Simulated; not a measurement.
**Geometry relaxation of TaTi₁₅O₃₂ (part 1 of 3)**

The run: geometry relaxation of TaTi₁₅O₃₂ (defect cell, 48 atoms in the cell). Method and program: DFT PBE, scalar-relativistic, plane waves, PAW, spin-polarised.

The structure derives from an entry of the Crystallography Open Database.

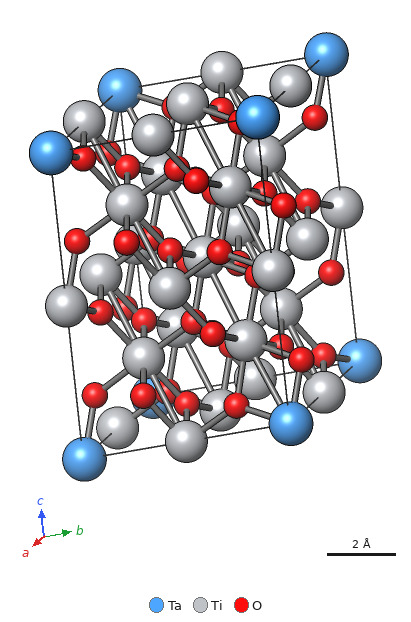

**Figure 1.** The input geometry (ball-and-stick view of the cell of the calculation, seen slightly off an axis). Near neighbours in the crystal (not all of them lie inside the picture): Ta has 6 O at 1.90 to 2.00 Å and 2 Ti at 2.96 to 2.99 Å; Ti has 6 O at 1.92 to 2.01 Å, 1 Ta at 2.96 to 2.99 Å and 1 Ti at 2.93 to 2.95 Å; Ti has 6 O at 1.92 to 2.01 Å and 2 Ti at 2.93 to 2.96 Å; O has 1 Ta at 1.90 to 2.00 Å and 2 Ti at 1.92 to 2.01 Å; O has 3 Ti at 1.92 to 2.00 Å.

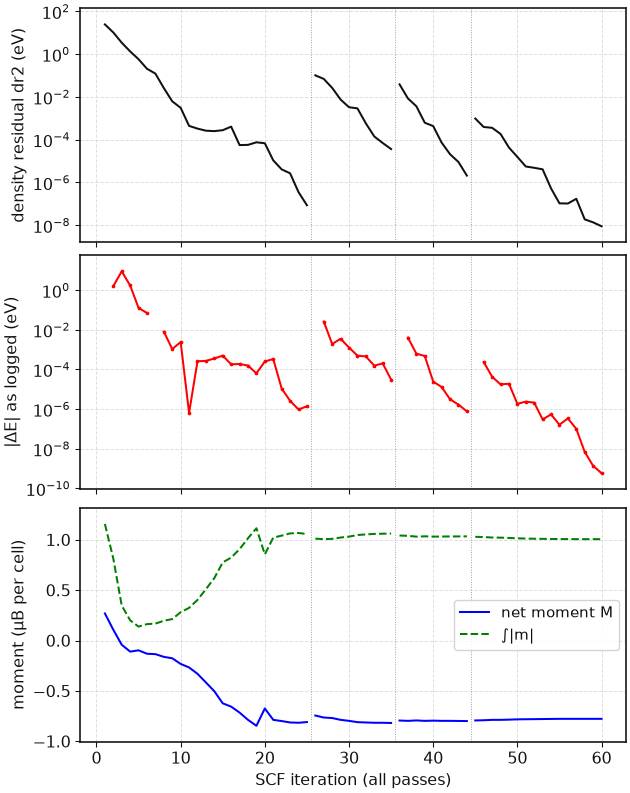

**Figure 2.** Convergence of the self-consistent field: density residual dr2, size of the energy change and magnetic moment against the SCF iteration. The dotted lines part the SCF passes of the relaxation: geometry steps, rejected trials and re-solves on a re-selected basis. The passes take 25, 10, 9 and 16 iterations. The net moment goes from 0.3 to −0.8 μB per cell.

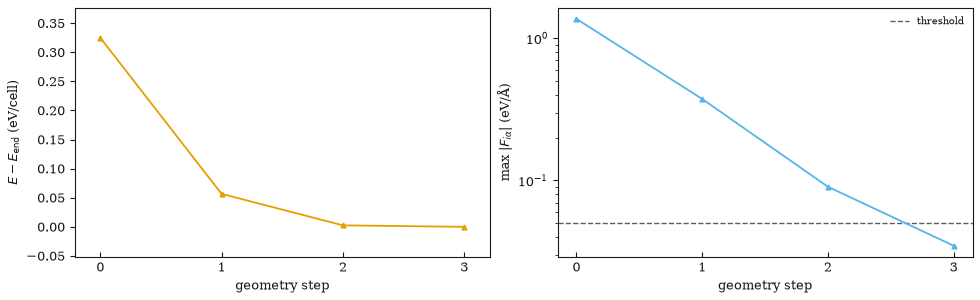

**Figure 3.** Progress of the relaxation, step by step (the first geometry is step 0 here and step 1 in the log).

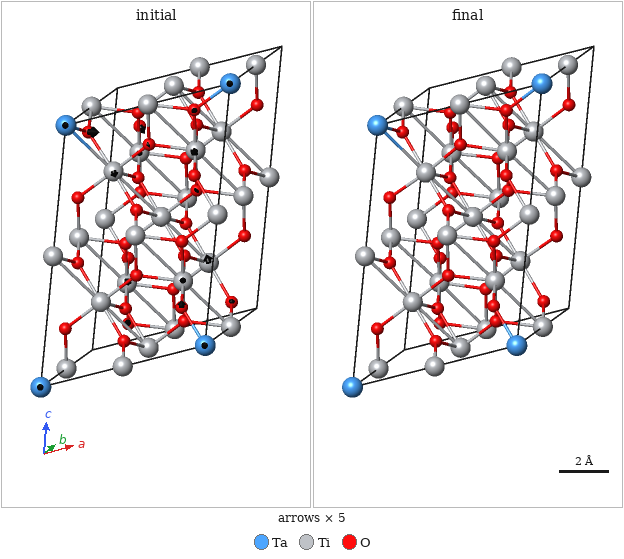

**Figure 4.** Before (left) and after (right) the relaxation, at one scale (ball-and-stick view of the cell of the calculation, seen slightly off an axis). The black arrows give the displacements, magnified 5 times. O41 moves most: 0.11 Å. By element the largest moves are O 0.11 Å, Ti 0.08 Å, Ta 0.04 Å. The cell stays as it was. Distances before and after: Ta1–O25 1.898 → 1.971 Å, Ti5–O44 1.962 → 1.903 Å, Ta1–Ti2 2.957 → 3.016 Å, Ti5–O29 1.944 → 2.002 Å. Among the angles that change: Ti2–O18–Ti13 131.2° → 134.4°, Ti5–O21–Ti16 130.3° → 127.3°, Ta1–O25–Ti10 133.4° → 130.7°. The energy falls by 0.325 eV per cell of the calculation in 3 geometry steps. The largest force component goes from 1.4 to 0.035 eV/Å. (Atoms are counted from 1 in the order of the input.)

The input and output of the run follow.

**The input**
```yaml
crystal:
  lattice:
    - [-4.5922, -4.5922, 2.9574]
    - [-4.5922, 4.5922, 2.9574]
    - [-9.1844, 0.0, -5.9148]
  atoms:
    - { symbol: Ta, position: [-5.19537e-05, 0.0062095553, -0.0008205961], spin: 0.5 }
    - { symbol: Ti, position: [0.2493667192, 0.2547737742, 0.748238945] }
    - { symbol: Ti, position: [0.5, 0.5, 0.0] }
    - { symbol: Ti, position: [0.5, 0.5, 0.5] }
    - { symbol: Ti, position: [0.7503857863, 0.7453601218, 0.2495025466] }
    - { symbol: Ti, position: [0.75, 0.75, 0.75] }
    - { symbol: Ti, position: [0.0, 0.0, 0.5] }
    - { symbol: Ti, position: [0.25, 0.25, 0.25] }
    - { symbol: Ti, position: [0.0, 0.5, 0.0] }
    - { symbol: Ti, position: [0.25, 0.75, 0.75] }
    - { symbol: Ti, position: [0.5, 0.0, 0.5] }
    - { symbol: Ti, position: [0.5, 0.0, 0.0] }
    - { symbol: Ti, position: [0.75, 0.25, 0.75] }
    - { symbol: Ti, position: [0.75, 0.25, 0.25] }
    - { symbol: Ti, position: [0.0, 0.5, 0.5] }
    - { symbol: Ti, position: [0.25, 0.75, 0.25] }
    - { symbol: O, position: [0.7703817252, 0.0733011716, 0.9264645332], spin: 0.5 }
    - { symbol: O, position: [0.02128, 0.32624, 0.67376] }
    - { symbol: O, position: [0.27128, 0.57624, 0.92376] }
    - { symbol: O, position: [0.27128, 0.57624, 0.42376] }
    - { symbol: O, position: [0.52128, 0.82624, 0.17376] }
    - { symbol: O, position: [0.52128, 0.82624, 0.67376] }
    - { symbol: O, position: [0.77128, 0.07624, 0.42376] }
    - { symbol: O, position: [0.02128, 0.32624, 0.17376] }
    - { symbol: O, position: [0.1675472796, 0.9785349965, 0.8310358201], spin: 0.5 }
    - { symbol: O, position: [0.42376, 0.22872, 0.57624] }
    - { symbol: O, position: [0.67376, 0.47872, 0.82624] }
    - { symbol: O, position: [0.67376, 0.47872, 0.32624] }
    - { symbol: O, position: [0.9211979372, 0.7282580554, 0.074365807], spin: 0.5 }
    - { symbol: O, position: [0.92376, 0.72872, 0.57624] }
    - { symbol: O, position: [0.17376, 0.97872, 0.32624] }
    - { symbol: O, position: [0.42376, 0.22872, 0.07624] }
    - { symbol: O, position: [0.97872, 0.67376, 0.82624] }
    - { symbol: O, position: [0.22872, 0.92376, 0.57624] }
    - { symbol: O, position: [0.47872, 0.17376, 0.32624] }
    - { symbol: O, position: [0.47872, 0.17376, 0.82624] }
    - { symbol: O, position: [0.72872, 0.42376, 0.57624] }
    - { symbol: O, position: [0.72872, 0.42376, 0.07624] }
    - { symbol: O, position: [0.97872, 0.67376, 0.32624] }
    - { symbol: O, position: [0.2333612791, 0.9193586421, 0.0741836786], spin: 0.5 }
    - { symbol: O, position: [0.0610748828, 0.2794416602, 0.9247972075], spin: 0.5 }
    - { symbol: O, position: [0.32624, 0.52128, 0.67376] }
    - { symbol: O, position: [0.57624, 0.77128, 0.92376] }
    - { symbol: O, position: [0.57624, 0.77128, 0.42376] }
    - { symbol: O, position: [0.8246606424, 0.025656993, 0.1697934328], spin: 0.5 }
    - { symbol: O, position: [0.82624, 0.02128, 0.67376] }
    - { symbol: O, position: [0.07624, 0.27128, 0.42376] }
    - { symbol: O, position: [0.32624, 0.52128, 0.17376] }
magnetization:
  spin_polarized: true
basis:
  ecutwfc: 420
  fft_grid_basis: typed
kpoints:
  mp_grid: { grid: [2, 2, 1] }
hamiltonian:
  xc: pbe
  pseudopotentials: { kind: paw }
scf:
  occupations: { method: gaussian, width: 0.05 }
output:
  forces: true
  stress: false
  eigenvalues: false
  bader: false
  write_density: false
  volumetric_format: npy
  populations: true
relax:
  adjacent_minimum: "off"
  max_steps: 25
  f_tol: 0.05
```

Launch command:
```bash
dft run input.yaml --threads 4 --pin off --max-ram 10240MiB --backend cpu --events-out ev --progress --plain --runs-dir out
```

**Log**
```
settings of this run that can trade accuracy for cost: output.eigenvalues: false. Do not mix this run's numbers with those of runs without the same settings; the input reference describes each key
Engine: dft, x86_64-unknown-linux-gnu
Pseudopotentials: kind: paw
Pseudopotential: Ta, paw, valence charge 13, recommended cutoff 420 eV (normal), Ta.paw
Pseudopotential: Ti, paw, valence charge 12, recommended cutoff 420 eV (normal), Ti.paw
Pseudopotential: O, paw, valence charge 6, recommended cutoff 420 eV (normal), O.paw
Functional definition: PBE
  parameter kappa = 0.804
  parameter beta = 0.06672455060314922
  exchange = pbe_x(kappa = kappa, mu = beta*pi^2/3)
  correlation = pbe_c(beta = beta)
Crystal: 48 atoms, lattice volume = 498.932 Å³
Basis set: ecut = 420 eV, 9765 PW (Γ), exchange–correlation on 96×96×150 points (8 copies of the dense FFT grid, shifted against one another)
Bands: 243, of which v1, the nominal top of the filled ones, is band 193 counted from 1 (192 counted from 0)
Symmetry: 1 space group operations
Space group: P1 (ITA 1), of the structure as read, at distance tolerance 7.9e-5 Å
Magnetic group: BNS 1.1 (UNI 1), of the structure as read, at distance tolerance 7.9e-5 Å
k-points: 4
Non-local potential: Ta, projectors of the file, l = 0: 3, l = 1: 2, l = 2: 2, l = 3: 1
Non-local potential: Ti, projectors of the file, l = 0: 3, l = 1: 2, l = 2: 3, l = 3: 1
Non-local potential: O, projectors of the file, l = 0: 2, l = 1: 2, l = 2: 1
PAW form: soft (Blöchl's): semilocal exchange-correlation on the pseudo side does not see the compensation charge
PAW one-centre angular grid: Ta, 590 points (default); XC on 64 Gauss nodes
PAW one-centre angular grid: Ti, 590 points (default); XC on 64 Gauss nodes
PAW one-centre angular grid: O, 110 points (default); XC on 64 Gauss nodes
Initial density: superposition of atomic densities (chi_scale 0.1, normalization cell, long waves kept (reshape's long-wave potential 0.10 eV rms))
Starting moments: Σ|m| = 3.5 μB on 7 of 48 sites
Initial wavefunctions: pseudopotential atomic-orbital guess
Functional: x = pbe(κ = 0.804, μ = 0.2195149727645171), c = pbe(β = 0.06672455060314922)
SCF iter   1: F=—  HF=-65637.374423 eV  |F-HF|=—  |Δ(HF+E_count)|=         —  Δρ=3.58e-2 (↑3.58e-2 ↓3.39e-2)  dr2=2.45e1  dr2_m=7.59e-1  M=0.269 μB ∫|m|=1.157 μB  β_m=0.30  ethr=3.10e-3  ⟨swp⟩=4.8  Hψ=7173  notcnv=0  defer=6
Mixer restart at iter 1: flushing history
preconditioner: auto → Kerker (q_TF=auto, 2.613 Å⁻¹)  [metal: Δε(μ)=0.003 eV  Ē_g=9.738 eV  σ=0.050 eV  W_gap=0.04  n_scr=140 (ndim 8)  ℏωp=26.7 eV  f_vac=0.000  D(μ)=22.15/eV (n_scr^D=190)]
spin=Collinear: Kerker preconditioning applied to the charge; magnetization (m = ρ↑ − ρ↓) channel mixes plain (no charge-response kernel on spin).
SCF iter   2: F=—  HF=-65638.971646 eV  |F-HF|=—  |Δ(HF+E_count)|=    1.60e0  Δρ=2.49e-2 (↑2.29e-2 ↓2.49e-2)  dr2=1.03e1  dr2_m=5.10e-1  M=0.107 μB ∫|m|=0.813 μB  β_m=0.51  ethr=3.10e-3  ⟨swp⟩=2.0  Hψ=2301  notcnv=0  defer=331
SCF iter   3: F=—  HF=-65647.887940 eV  |F-HF|=—  |Δ(HF+E_count)|=    8.92e0  Δρ=1.44e-2 (↑1.21e-2 ↓1.44e-2)  dr2=3.43e0  dr2_m=9.54e-2  M=-0.042 μB ∫|m|=0.347 μB  β_m=0.59  ethr=2.67e-3  ⟨swp⟩=2.2  Hψ=2977  notcnv=0  defer=333
SCF iter   4: F=—  HF=-65649.615912 eV  |F-HF|=—  |Δ(HF+E_count)|=    1.73e0  Δρ=7.59e-3 (↑7.58e-3 ↓7.59e-3)  dr2=1.34e0  dr2_m=4.69e-3  M=-0.110 μB ∫|m|=0.201 μB  β_m=0.58  ethr=8.91e-4  ⟨swp⟩=2.0  Hψ=3224  notcnv=0  defer=333
SCF iter   5: F=—  HF=-65649.488935 eV  |F-HF|=—  |Δ(HF+E_count)|=   1.27e-1  Δρ=4.46e-3 (↑4.36e-3 ↓4.46e-3)  dr2=5.77e-1  dr2_m=8.39e-4  M=-0.097 μB ∫|m|=0.138 μB  β_m=0.58  ethr=3.48e-4  ⟨swp⟩=2.1  Hψ=3501  notcnv=0  defer=331
SCF iter   6: F=—  HF=-65649.559666 eV  |F-HF|=—  |Δ(HF+E_count)|=   7.07e-2  Δρ=2.58e-3 (↑2.50e-3 ↓2.58e-3)  dr2=2.07e-1  dr2_m=2.74e-4  M=-0.131 μB ∫|m|=0.163 μB  β_m=0.59  ethr=1.50e-4  ⟨swp⟩=2.1  Hψ=2430  notcnv=0  defer=331
SCF iter   7: F=—  HF=-65649.594819 eV  |F-HF|=—  |Δ(HF+E_count)|=         —  Δρ=1.86e-3 (↑1.82e-3 ↓1.86e-3)  dr2=1.23e-1  dr2_m=1.06e-4  M=-0.135 μB ∫|m|=0.168 μB  β_m=0.59  ethr=5.37e-5  ⟨swp⟩=2.0  Hψ=2707  notcnv=0  defer=330
SCF iter   8: F=—  HF=-65649.602944 eV  |F-HF|=—  |Δ(HF+E_count)|=   8.12e-3  Δρ=9.72e-4 (↑8.36e-4 ↓9.72e-4)  dr2=2.60e-2  dr2_m=9.93e-5  M=-0.162 μB ∫|m|=0.196 μB  β_m=0.54  ethr=3.20e-5  ⟨swp⟩=2.0  Hψ=2607  notcnv=0  defer=331
SCF iter   9: F=—  HF=-65649.604012 eV  |F-HF|=—  |Δ(HF+E_count)|=   1.07e-3  Δρ=4.52e-4 (↑3.97e-4 ↓4.52e-4)  dr2=6.23e-3  dr2_m=7.77e-5  M=-0.176 μB ∫|m|=0.213 μB  β_m=0.77  ethr=6.75e-6  ⟨swp⟩=1.1  Hψ=2021  notcnv=0  defer=331
SCF iter  10: F=—  HF=-65649.606428 eV  |F-HF|=—  |Δ(HF+E_count)|=   2.42e-3  Δρ=4.09e-4 (↑4.09e-4 ↓3.27e-4)  dr2=3.10e-3  dr2_m=1.01e-4  M=-0.232 μB ∫|m|=0.281 μB  β_m=0.64  ethr=1.62e-6  ⟨swp⟩=2.0  Hψ=2719  notcnv=0  defer=331
SCF iter  11: F=—  HF=-65649.606428 eV  |F-HF|=—  |Δ(HF+E_count)|=   6.39e-7  Δρ=2.06e-4 (↑2.06e-4 ↓1.90e-4)  dr2=4.43e-4  dr2_m=1.34e-4  M=-0.267 μB ∫|m|=0.324 μB  β_m=0.82  ethr=8.06e-7  ⟨swp⟩=2.0  Hψ=2483  notcnv=0  defer=331
SCF iter  12: F=—  HF=-65649.606688 eV  |F-HF|=—  |Δ(HF+E_count)|=   2.60e-4  Δρ=2.30e-4 (↑2.30e-4 ↓2.13e-4)  dr2=3.30e-4  dr2_m=1.84e-4  M=-0.330 μB ∫|m|=0.403 μB  β_m=0.91  ethr=1.15e-7  ⟨swp⟩=2.1  Hψ=2936  notcnv=0  defer=331
SCF iter  13: F=—  HF=-65649.606957 eV  |F-HF|=—  |Δ(HF+E_count)|=   2.69e-4  Δρ=2.64e-4 (↑2.49e-4 ↓2.64e-4)  dr2=2.64e-4  dr2_m=2.61e-4  M=-0.416 μB ∫|m|=0.509 μB  β_m=0.51  ethr=8.58e-8  ⟨swp⟩=2.0  Hψ=3382  notcnv=0  defer=331
SCF iter  14: F=-65649.607232 eV  HF=-65649.607315 eV  |F-HF|=8.28e-5  |Δ(HF+E_count)|=   3.58e-4  Δρ=2.84e-4 (↑2.84e-4 ↓2.48e-4)  dr2=2.52e-4  dr2_m=2.81e-4  M=-0.503 μB ∫|m|=0.620 μB  β_m=0.57  ethr=6.85e-8  ⟨swp⟩=2.1  Hψ=3382  notcnv=0  defer=331
SCF iter  15: F=-65649.607707 eV  HF=-65649.607814 eV  |F-HF|=1.07e-4  |Δ(HF+E_count)|=   4.99e-4  Δρ=2.69e-4 (↑2.31e-4 ↓2.69e-4)  dr2=2.78e-4  dr2_m=2.53e-4  M=-0.623 μB ∫|m|=0.775 μB  β_m=0.99  ethr=6.55e-8  ⟨swp⟩=2.0  Hψ=3451  notcnv=0  defer=331
SCF iter  16: F=-65649.607716 eV  HF=-65649.607995 eV  |F-HF|=2.80e-4  |Δ(HF+E_count)|=   1.81e-4  Δρ=2.77e-4 (↑1.96e-4 ↓2.77e-4)  dr2=4.08e-4  dr2_m=1.95e-4  M=-0.656 μB ∫|m|=0.823 μB  β_m=0.37  ethr=6.55e-8  ⟨swp⟩=2.0  Hψ=3351  notcnv=0  defer=331
SCF iter  17: F=-65649.608191 eV  HF=-65649.608184 eV  |F-HF|=6.61e-6  |Δ(HF+E_count)|=   1.89e-4  Δρ=1.62e-4 (↑1.62e-4 ↓1.56e-4)  dr2=5.61e-5  dr2_m=1.08e-4  M=-0.715 μB ∫|m|=0.907 μB  β_m=0.41  ethr=6.55e-8  ⟨swp⟩=2.0  Hψ=3172  notcnv=0  defer=332
SCF iter  18: F=-65649.608318 eV  HF=-65649.608341 eV  |F-HF|=2.29e-5  |Δ(HF+E_count)|=   1.57e-4  Δρ=7.61e-5 (↑7.61e-5 ↓6.42e-5)  dr2=5.73e-5  dr2_m=1.58e-5  M=-0.787 μB ∫|m|=1.015 μB  β_m=0.81  ethr=1.46e-8  ⟨swp⟩=2.1  Hψ=3491  notcnv=0  defer=332
SCF iter  19: F=-65649.608258 eV  HF=-65649.608278 eV  |F-HF|=1.94e-5  |Δ(HF+E_count)|=   6.35e-5  Δρ=1.57e-4 (↑1.57e-4 ↓1.18e-4)  dr2=7.56e-5  dr2_m=8.07e-5  M=-0.846 μB ∫|m|=1.114 μB  β_m=0.90  ethr=1.46e-8  ⟨swp⟩=2.1  Hψ=3497  notcnv=0  defer=331  recentre
SCF iter  20: F=-65649.608043 eV  HF=-65649.608024 eV  |F-HF|=1.85e-5  |Δ(HF+E_count)|=   2.53e-4  Δρ=2.14e-4 (↑2.14e-4 ↓1.77e-4)  dr2=6.82e-5  dr2_m=1.69e-4  M=-0.674 μB ∫|m|=0.855 μB  β_m=0.90  ethr=1.46e-8  ⟨swp⟩=3.0  Hψ=3748  notcnv=0  defer=330  recentre
SCF iter  21: F=-65649.608355 eV  HF=-65649.608359 eV  |F-HF|=4.12e-6  |Δ(HF+E_count)|=   3.35e-4  Δρ=5.68e-5 (↑4.75e-5 ↓5.68e-5)  dr2=1.08e-5  dr2_m=1.09e-5  M=-0.787 μB ∫|m|=1.021 μB  β_m=0.82  ethr=1.46e-8  ⟨swp⟩=3.0  Hψ=3605  notcnv=0  defer=331
SCF iter  22: F=-65649.608368 eV  HF=-65649.608370 eV  |F-HF|=2.59e-6  |Δ(HF+E_count)|=   1.09e-5  Δρ=2.75e-5 (↑2.75e-5 ↓2.37e-5)  dr2=4.10e-6  dr2_m=2.47e-6  M=-0.799 μB ∫|m|=1.041 μB  β_m=0.86  ethr=2.82e-9  ⟨swp⟩=2.0  Hψ=3462  notcnv=0  defer=331
SCF iter  23: F=-65649.608371 eV  HF=-65649.608373 eV  |F-HF|=2.22e-6  |Δ(HF+E_count)|=   2.62e-6  Δρ=1.58e-5 (↑1.24e-5 ↓1.58e-5)  dr2=2.69e-6  dr2_m=6.19e-7  M=-0.813 μB ∫|m|=1.063 μB  β_m=0.74  ethr=1.06e-9  ⟨swp⟩=2.1  Hψ=3480  notcnv=0  defer=331
SCF iter  24: F=-65649.608372 eV  HF=-65649.608372 eV  |F-HF|=2.36e-7  |Δ(HF+E_count)|=   9.60e-7  Δρ=1.71e-5 (↑1.71e-5 ↓1.40e-5)  dr2=3.56e-7  dr2_m=1.07e-6  M=-0.816 μB ∫|m|=1.067 μB  β_m=0.73  ethr=7.00e-10  ⟨swp⟩=1.0  Hψ=4204  notcnv=0
SCF iter  25: F=-65649.608373 eV  HF=-65649.608373 eV  |F-HF|=6.75e-8  |Δ(HF+E_count)|=   1.37e-6  Δρ=1.92e-6 (↑1.71e-6 ↓1.92e-6)  dr2=8.62e-8  dr2_m=7.39e-9  M=-0.809 μB ∫|m|=1.057 μB  ethr=9.24e-11  ⟨swp⟩=2.0  Hψ=3507  notcnv=0
at 2 of the mixer's solves, the last at iteration 14, it left a direction of its history that read negative out of its fit and stepped the other way along it
SCF 1 converged in 25 iterations: F = -65649.608373 eV  dr2 = 8.62e-8
  greatest PAW one-centre occupation: 0.999 electrons in one spin orbital (limit 2), on the Ta atom at site 0 (counted from 0), in its partial waves of l = 0
relax step   1: F+E_penalty+E_count = -65649.60837310 eV  Δ(F+E_penalty+E_count) = +0.000e0 eV  max|allowed force component| = 1.370e0 eV/Å  Δτ_max = 0.0000 Å  (25 SCF iters, dr2 threshold 6.25e-5 eV, accepted)
Initial density: handed on by an earlier stage of this run
Starting moments: Σ|m| = 3.5 μB on 7 of 48 sites; this step starts from the density that it was given
Initial wavefunctions: those handed on with the density
iter 1 solved again at ethr=2.63e-5 eV; its pass at ethr=3.10e-3 eV (dr2=1.01e-1 eV) is discarded
```

The run behind this (48 atoms in its input) took 2.1 min (wall time) on 4 threads of AMD EPYC 7R43 (Zen 3), with a peak memory of 2.8 GiB. The host was shared, so the time is rough. The program was a development build.
